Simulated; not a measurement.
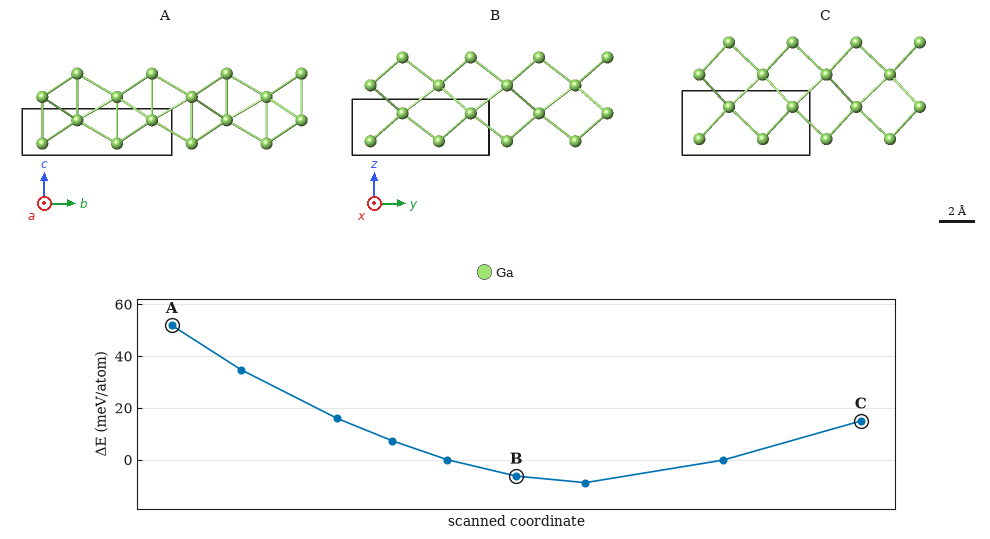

Frames of a one-coordinate scan of solid Ga (Cmcm). x, y and z are the Cartesian axes of the input. Style: ball-and-stick. Shown: the conventional cell (2 times the calculation's cell), repeated 1 × 1 × 1 with one cell outlined, repeated 2 × 2 × 2 with one cell outlined, along the a axis. Lengths and directions refer to the drawn axes.

These are results of DFT PBEsol, scalar-relativistic, plane waves, PAW, not measurements. Set-up: plane-wave cutoff 420 eV; k-point mesh 20 × 20 × 16; occupations gaussian; smearing width 0.15 eV; no spin polarisation. Energies (free energies at the smearing named) are counted from the cell as listed in its source, which wasn't relaxed.

Q: What is being scanned?

A: The ratio of the cell's length along z to its lengths across, counted as 1 for the reference, is changed at fixed volume (a c/a path), with the atoms kept at their fractional coordinates. In the frames the relative ratio is 0.80 (A), 1.05 (B), 1.30 (C). The lowest computed point lies at the relative ratio 1.10 (−8.8 meV/atom). The unrelaxed reference is under a pressure of −1.9 GPa. The distortion keeps the space group Cmcm. At the relative ratio 1.30 the cell of the drawing goes a 2.900 → 2.657 Å, b 8.130 → 7.449 Å, c 3.170 → 3.776 Å.

Cost: 9 of the runs behind this (PBEsol single point; inputs of 2 atoms) needed 27 to 47 s of wall time each (median 32 s), on one thread of Arm Neoverse V2. Launch command: `dft run input.yaml --threads 1 --pin off --max-ram 2560MiB --backend cpu --events-out ev --progress --plain --runs-dir out`. The hosts were shared with other jobs. The program was a development build.
